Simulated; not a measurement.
## Electronic structure of In7BiP8 (cell with a defect) in real space

```xyz
16
Lattice="0.0000 0.0000 -6.9051 -4.2063 7.2855 0.0000 8.4126 0.0000 0.0000" Properties=species:S:1:pos:R:3 pbc="T T T"
Bi    2.1031    1.2143   -3.4485
In    0.0125    4.8642   -3.4448
In    6.3094    1.1998   -3.4448
In    4.1937    4.8642   -3.4448
In   -0.0408    2.4521   -0.0085
In   -2.1031    6.0241   -0.0085
In    4.2471    2.4521   -0.0085
In    2.1032    6.0712   -6.9049
P     2.1031    1.2143   -0.6408
P     0.0132    4.8646   -0.8818
P     6.3094    1.1990   -0.8818
P     4.1931    4.8646   -0.8818
P    -0.1259    2.5012   -4.3678
P    -2.1032    5.9259   -4.3678
P     4.3321    2.5012   -4.3678
P     2.1032    6.0712   -4.3275
```

Computed with DFT PBE, scalar-relativistic, plane waves, PAW.

Core electrons are frozen (PAW), and the valence fields are smoothed inside the atomic spheres.

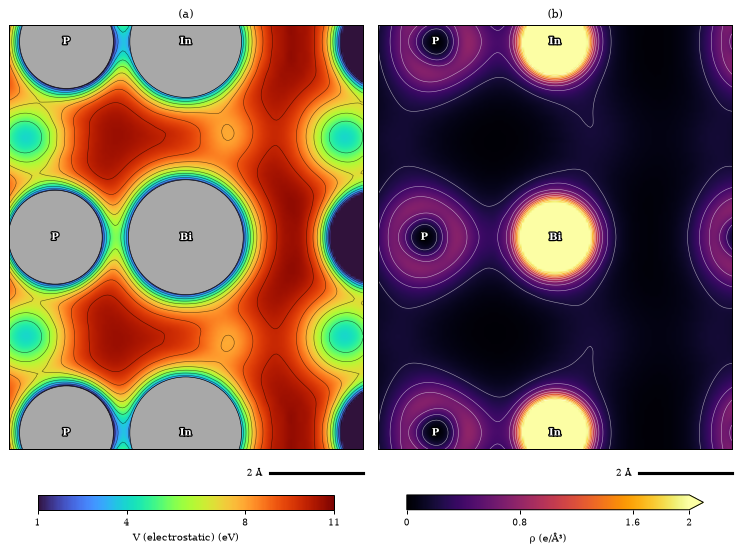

Figure 1. (a) electrostatic potential energy of an electron; (b) valence electron density on the (001) plane of the calculation cell. Grey discs cover the atomic cores in the potential map.

What does the map show?

Answer.
- The plane passes through Bi, In and P nuclei.
- In–P (2.56 Å): ρ at the midpoint is about 0.44 e/Å³.
- Bi–P (2.81 Å): ρ at the midpoint is about 0.35 e/Å³.
- Between the atoms the lowest density in this plane is 0.02 e/Å³.
- Outside the cores the potential energy rises away from the atoms and is highest about 1.9 Å from the nearest atoms; its zero is arbitrary.

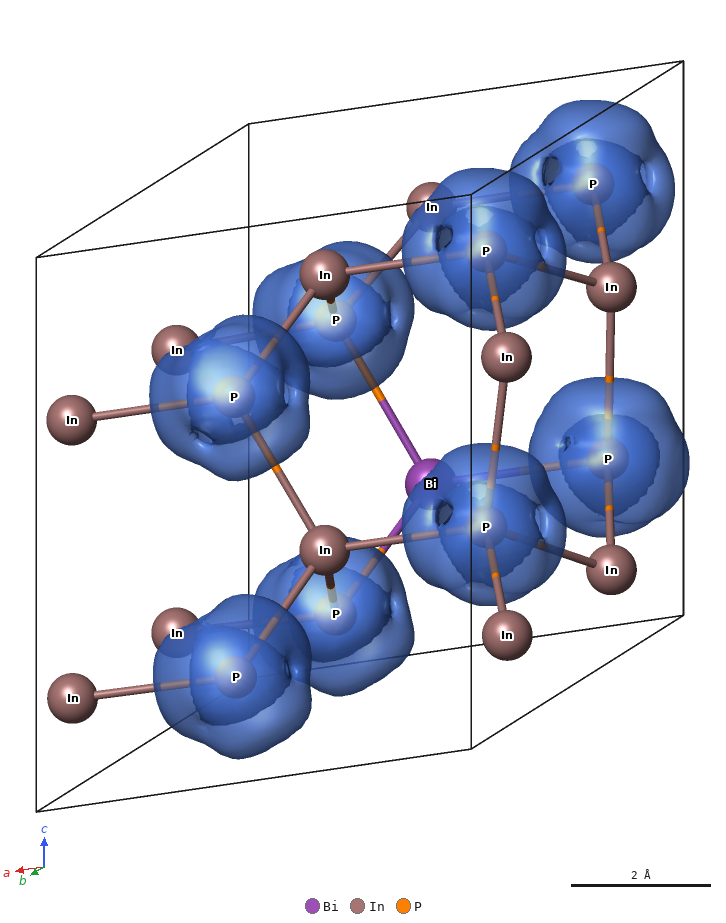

Figure 2. Isosurface of the ELF at 0.75 (blue), seen at an oblique angle. Core shells and regions of very low density are left out. Sticks mark near contacts.

Identify the bonds, lone pairs and shells in this picture.

Answer. The ELF exceeds this value in eight regions wrapped around P (the valence shell of each), counted in one cell of 16 atoms. Regions shared between cells count once. Profiles from the grid: In–P (2.54 Å): the ELF peaks at about 0.90 in the valence shell of P, 0.9 Å from its nucleus, and is about 0.55 at the midpoint. Bi–P (2.73 Å): the ELF peaks at about 0.85 in the valence shell of P, 0.8 Å from its nucleus, and is about 0.50 at the midpoint.

Does the calculation give a band gap?

Answer. It has no gap at the Fermi level in this calculation.

Timing: a run of the PBE relaxation behind this (16 atoms in its input) took 82 s on 4 threads of Arm Neoverse V1, with a peak memory of 1.3 GiB. Command: `dft run input.yaml --threads 4 --pin off --max-ram 8192MiB --backend cpu --events-out ev --progress --plain --runs-dir out`. The host was shared, and the program was a development build.
